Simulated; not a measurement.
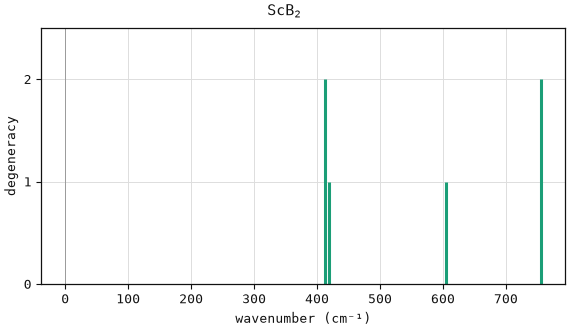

How it was computed, with an electronic-structure code: harmonic phonon frequencies at the zone centre with atoms at rest in the given cell, without the long-range term of polar modes, the three translations left out, imaginary frequencies are negative; plane waves with PAW datasets, Γ-centred k mesh. Level: PBEsol, no spin polarisation.

wave cutoff 420 eV; k mesh 18×18×12; occupations Fermi–Dirac; smearing width 0.15 eV; volume relative to the relaxed cell 1.02; phonon method linear response.

Structure:
```
CELL_PARAMETERS angstrom
3.14361 0.00000 0.00000
-1.57180 2.72245 0.00000
0.00000 0.00000 3.51625
ATOMIC_POSITIONS crystal
Sc 0.00000 0.00000 0.00000
B 0.33333 0.66667 0.50000
B 0.66667 0.33333 0.50000
```

Zone-centre optical phonon frequencies (the three acoustic modes are left out) for ScB₂, space group P6/mmm (No. 191).

No frequency is imaginary, so the structure is stable to these displacements (zone-boundary modes weren't tested here). The highest mode lies at 756.4 cm⁻¹. The optical modes lie at 412.9 (×2), 418.6, 605.3, 756.4 (×2) cm⁻¹.

Keep in mind: metal sensitive to the k mesh.

Timing: the PBEsol phonon run behind this needed 72 s (wall time) on one thread of Arm Neoverse V2, with a peak memory of 1.1 GiB. Command: `dft run input.yaml --threads 1 --pin off --max-ram 3072MiB --backend cpu --events-out ev --progress --plain --runs-dir out`. The host was shared, and the program was a development build.
